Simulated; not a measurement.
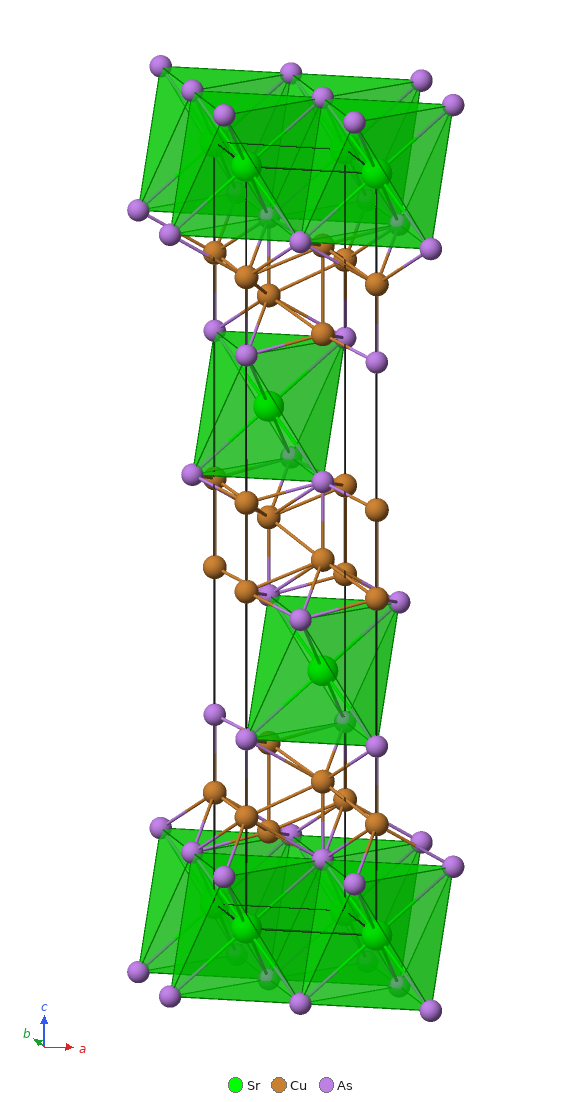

We look at a polyhedral model of the crystal slightly off an axis. The conventional unit cell is drawn as a box. Some atoms of the next cells are drawn as well.

SrCu$_{4}$As$_{2}$, space group R-3m (No. 166), a = 4.150 Å, b = 4.150 Å, c = 23.659 Å, α = 90.00°, β = 90.00°, γ = 120.00°. The initial geometry was a structure as deposited in the Crystallography Open Database. Earlier steps of the study may have refined or changed the cell and positions. A calculation with the program used it as input.

This one geometry was computed with an electronic-structure code (DFT, plane waves, PAW) at three levels of theory: r2SCAN, PBE with spin-orbit coupling and PBE. It was relaxed beforehand with r2SCAN.

### Which level gives the highest pressure at this volume, and what does that say about its equilibrium volume?

Highest: PBE with spin-orbit coupling (2.8 GPa) and PBE (2.8 GPa), which points to the largest equilibrium volume. Lowest, with the smallest volume: r2SCAN (0.1 GPa). Levels within 0.5 GPa of each other can't be told apart.

### How does the band gap change with the level of theory?

All levels give a metal.

### Collect the results in a table.

| level | cutoff (eV) | k-mesh of the run's cell | gap (eV) | pressure (GPa) |
| --- | --- | --- | --- | --- |
| r2SCAN | 500 | 8×8×8 | metal | 0.1 |
| PBE with spin-orbit coupling | 420 | 8×8×8 | metal | 2.8 |
| PBE | 420 | 8×8×8 | metal | 2.8 |

Gaps are taken on the k-mesh, the band path or extra points of each run.

Cost: 3 timed runs behind this (inputs of 7 atoms) took 16 to 66 s of wall time each, on 2 threads of AMD EPYC 7R13 (Zen 3), plus one NVIDIA H100 GPU for one of the runs. Of these: PBE band structure, 16 s on 2 threads; r2SCAN single point, 29 s on 2 threads. The times give a sense of scale, and aren't a controlled comparison. The hosts were shared, and the program was a development build.
